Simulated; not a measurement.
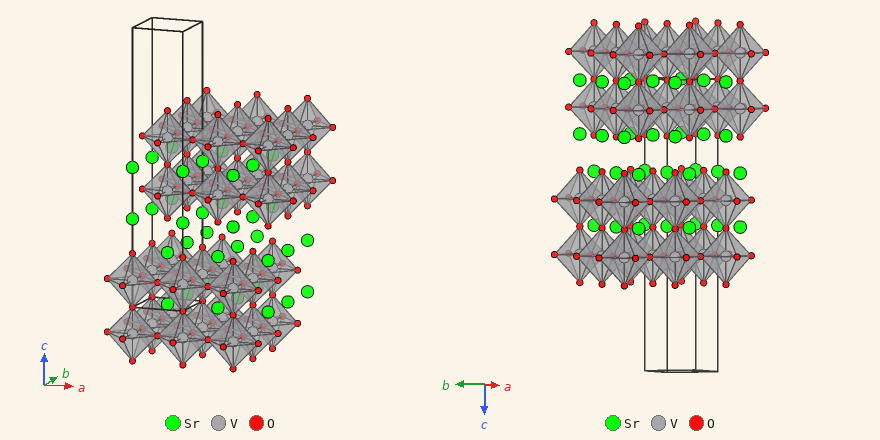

Polyhedra are drawn about V (bonds: O–V below 2.2 Å); other atoms are plain spheres. Two views of the same piece.

Sr3V2O7 (space group I4/mmm, No. 139). Coordinates: coordinates from a relaxation with DFT, PAW plane waves, pbe.

### What figure surrounds each V atom, and what does it share with the other drawn polyhedra?

V: VO6 octahedron, sharing corners with five neighbours.

### How do these polyhedra hang together as a whole?

They form layers of corner-sharing octahedra parallel to (001). Their corner atoms also have Sr as close neighbours (those links are not drawn).

Time and hardware: the run behind this (12 atoms in its input) needed 36 s on 2 threads of Arm Neoverse V1. The host was shared, and the program was a development build.
